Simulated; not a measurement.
System: substitution (removed Zn, added Cu) in ZnSe.

The given structure:
```
CELL_PARAMETERS angstrom
0.00000 2.86590 2.86590
2.86590 0.00000 2.86590
2.86590 2.86590 0.00000
ATOMIC_POSITIONS crystal
Zn 0.00000 0.00000 0.00000
Se 0.75000 0.75000 0.75000
```

Calculation: charge states of a point defect in a periodic supercell, each relaxed, energies over the elements' standard states with the Fermi level at the host's valence band top, point-charge and potential alignment terms added, no band filling term, levels over that top; plane waves with PAW datasets; energies extrapolated to zero smearing. Level: PBE, allowed.

host atoms in supercell 32; wave cutoff 420 eV; k mesh 2×2×2; occupations Gaussian; smearing width 0.01 eV; k shift (0.5, 0.5, 0.5) (mesh steps); start displacement 0 Å; defect kind substitution; removed element Zn; added element Cu; defect place (0, 0, 0) (fraction of the host cell vector); host gap 1.155 eV; static dielectric xx yy zz (10.79, 10.79, 10.79).

What does the calculation give for the formation energy of each charge state against the Fermi level?

The stable charge changes at 0.36 eV (0/−1) above the valence band top. Of the charges run, the lowest is 0 at the valence band top, −1 at mid-gap and −1 at the conduction band bottom, 1.16 eV higher. With the Fermi level at mid-gap the formation energy is 1.5 eV against the elements' standard states.

```csv
charge,formation energy with the Fermi level at the valence band top (eV)
+1,2.00
0,1.73
-1,2.09
```

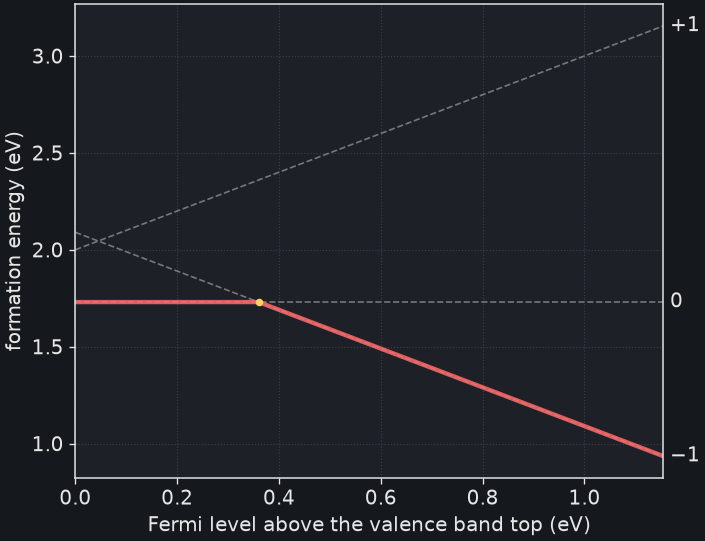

The thick line follows the lowest charge state; the axis spans the host's computed gap.

Keep in mind: charged cell in a neutralising background; coarse k mesh; narrow smearing for a metal; potential alignment in doubt; small supercell; starting moments lost; symmetry that the supercell leaves at the site kept.

Wall time of the runs with 32 atoms in the input: PBE single point, 12 s; PBE relaxation (3 runs), 2.8 to 3.8 min each. They ran on 4 threads of Intel Xeon Platinum 8488C (Sapphire Rapids). Launch command: `dft run input.yaml --threads 4 --pin off --max-ram 10240MiB --backend cpu --events-out ev --progress --plain --runs-dir out`. Each time covers all that its run computed. The machines were shared with other jobs. The program was a development build.
